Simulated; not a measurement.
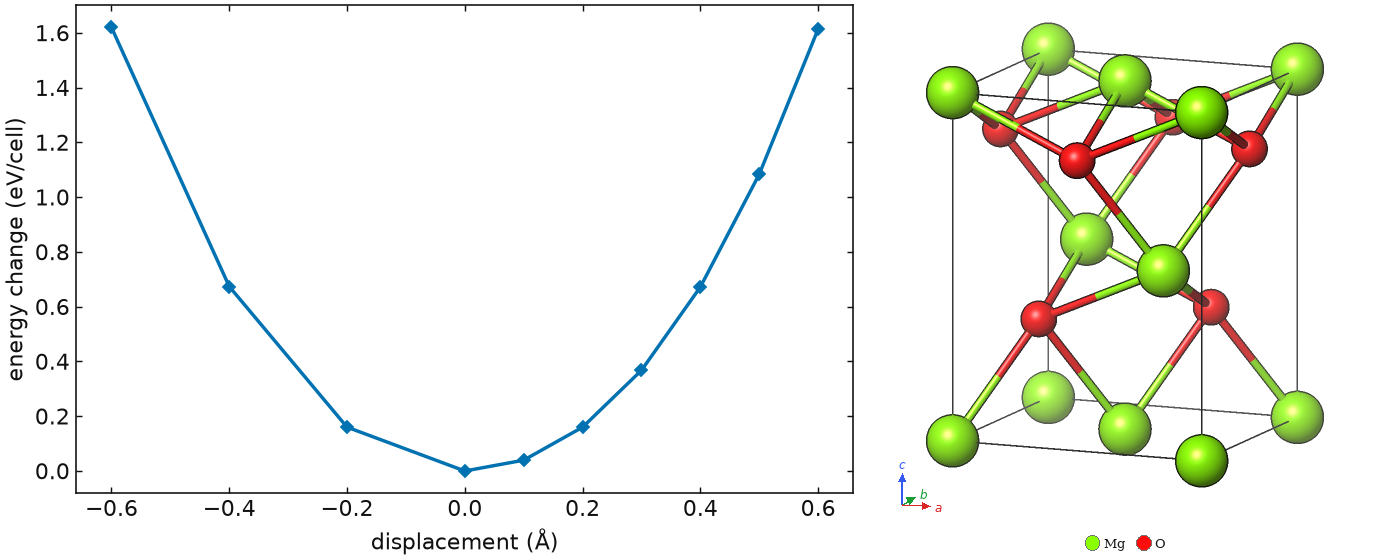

The plot gives the computed energy change against displacement for MgO, space group P-6m2 (No. 187). The cell is drawn beside the plot.

Structure:
```xyz
8
Lattice="1.4689 2.5441 2.6798 -1.4689 -2.5441 2.6798 4.4066 -2.5441 0.0000" Properties=species:S:1:pos:R:3 pbc="T T T"
Mg    0.0000    0.0000    2.6798
Mg    1.4689   -2.5441    2.6798
Mg    2.9377    0.0000    2.6798
Mg    0.0000    0.0000    0.0000
O     1.4689   -0.8480    4.0197
O     2.9377   -3.3922    4.0197
O     2.9377   -3.3922    1.3399
O     1.4689   -0.8480    1.3399
```

Method: one atom of a crystal moved along a line, all else fixed, by plane-wave density functional theory with PAW datasets, free energies less that of the undisturbed cell, pressure positive in compression; scalar-relativistic. Level: PBE, no spin polarisation.

- wave cutoff: 420 eV
- k mesh: 6×6×6
- occupations: Gaussian
- smearing width: 0.05 eV
- k shift: (0, 0, 0) (mesh steps)
- start: relaxed
- moved atom: 5
- direction: (1, 0, 0) (Cartesian unit vector)

From this curve and the settings, what does the calculation give for the force along the direction (sum over moved atoms), pressure and gap on the k mesh at the same points?

The force along the direction (sum over moved atoms) falls from 6.0 eV/Å at displacement −0.6 Å to −5.9 eV/Å at 0.6 Å, and changes sign near 0.0 Å. The pressure goes from 7.311 GPa at displacement −0.6 Å to 7.315 GPa at 0.6 Å, not monotonically, with a low of −0.010 GPa at 0.0 Å. The gap on the k mesh stays open and runs from 2.283 eV at displacement −0.6 Å to 2.292 eV at 0.6 Å, with its largest value, 3.021 eV, at 0.0 Å.

```json
{"displacement (Å)": "-0.6", "force along the direction (sum over moved atoms) (eV/Å)": "6.0", "pressure (GPa)": "7.311", "gap on the k mesh (eV)": "2.283"}
{"displacement (Å)": "-0.4", "force along the direction (sum over moved atoms) (eV/Å)": "3.6", "pressure (GPa)": "3.171", "gap on the k mesh (eV)": "2.717"}
{"displacement (Å)": "-0.2", "force along the direction (sum over moved atoms) (eV/Å)": "1.6", "pressure (GPa)": "0.773", "gap on the k mesh (eV)": "2.988"}
{"displacement (Å)": "0.0", "force along the direction (sum over moved atoms) (eV/Å)": "0.0", "pressure (GPa)": "-0.010", "gap on the k mesh (eV)": "3.021"}
{"displacement (Å)": "0.1", "force along the direction (sum over moved atoms) (eV/Å)": "-0.8", "pressure (GPa)": "0.186", "gap on the k mesh (eV)": "3.017"}
{"displacement (Å)": "0.2", "force along the direction (sum over moved atoms) (eV/Å)": "-1.6", "pressure (GPa)": "0.773", "gap on the k mesh (eV)": "2.995"}
{"displacement (Å)": "0.3", "force along the direction (sum over moved atoms) (eV/Å)": "-2.5", "pressure (GPa)": "1.764", "gap on the k mesh (eV)": "2.884"}
{"displacement (Å)": "0.4", "force along the direction (sum over moved atoms) (eV/Å)": "-3.6", "pressure (GPa)": "3.172", "gap on the k mesh (eV)": "2.734"}
{"displacement (Å)": "0.5", "force along the direction (sum over moved atoms) (eV/Å)": "-4.7", "pressure (GPa)": "5.017", "gap on the k mesh (eV)": "2.538"}
{"displacement (Å)": "0.6", "force along the direction (sum over moved atoms) (eV/Å)": "-5.9", "pressure (GPa)": "7.315", "gap on the k mesh (eV)": "2.292"}
```

Cost: 10 of the runs behind this (PBE single point; inputs of 8 atoms) needed 7.2 to 10 s of wall time each (median 7.7 s), on one thread of Intel Xeon 6975P-C (Granite Rapids). Launch command: `dft run input.yaml --threads 1 --pin off --max-ram 2560MiB --backend cpu --events-out ev --progress --plain --runs-dir out`. The hosts were shared, so the times are rough. The program was a development build.
